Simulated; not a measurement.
Input

```
crystal:
  lattice:
    - [3.2033703186, 0.0, 0.0]
    - [0.0, 3.2033703186, 0.0]
    - [0.0, 0.0, 3.2033703186]
  atoms:
    - { symbol: Zr, position: [0.5, 0.5, 0.5] }
    - { symbol: Ru, position: [0.0, 0.0, 0.0] }
basis:
  ecutwfc: 420
kpoints:
  mp_grid: { grid: [14, 14, 14] }
hamiltonian:
  xc: pbe
scf:
  occupations: { method: gaussian, width: 0.1 }
output:
  forces: true
  stress: true
  eigenvalues: true
  write_density: true
  write_potential: true
  elf: true
  volumetric_format: npy
```

Launched as:

```sh
dft run input.yaml --threads 1 --pin off --max-ram 2560MiB --backend cpu --events-out ev --progress --plain --runs-dir out
```

Below, planes, directions and counts refer to the conventional cell (a = 3.20 Å, b = 3.20 Å, c = 3.20 Å, α = 90.00°, β = 90.00°, γ = 90.00°).

Space group Pm-3m; changed on purpose from its base cell (volume × 0.94); computed pressure about 13 GPa in this cell; computed without spin polarisation.

Method: DFT PBE, scalar-relativistic, plane waves, PAW.

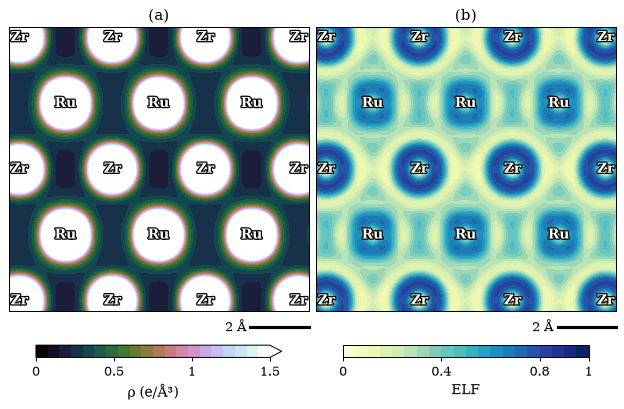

ZrRu. (a) valence electron density; (b) ELF on the (011̄) plane of the conventional cell.

Q: Read the bonding off the picture.

A: Atoms in the plane: Zr and Ru.
Zr–Ru (2.77 Å): ρ is about 0.32 e/Å³ halfway; the ELF is about 0.25 at the midpoint: no localised pair shows between them.
Between the atoms the lowest density in this plane is 0.18 e/Å³.
The features right at Zr and Ru lie inside the PAW spheres, where the map follows smoothed inner orbitals and isn't to be read closely.

Q: Does the calculation give a band gap?

A: It has no gap at the Fermi level at this level of theory.

Cost: the PBE single point behind this (2 atoms in its input) needed 4.7 s on one thread of Arm Neoverse V1. The host was shared, and the program was a development build.
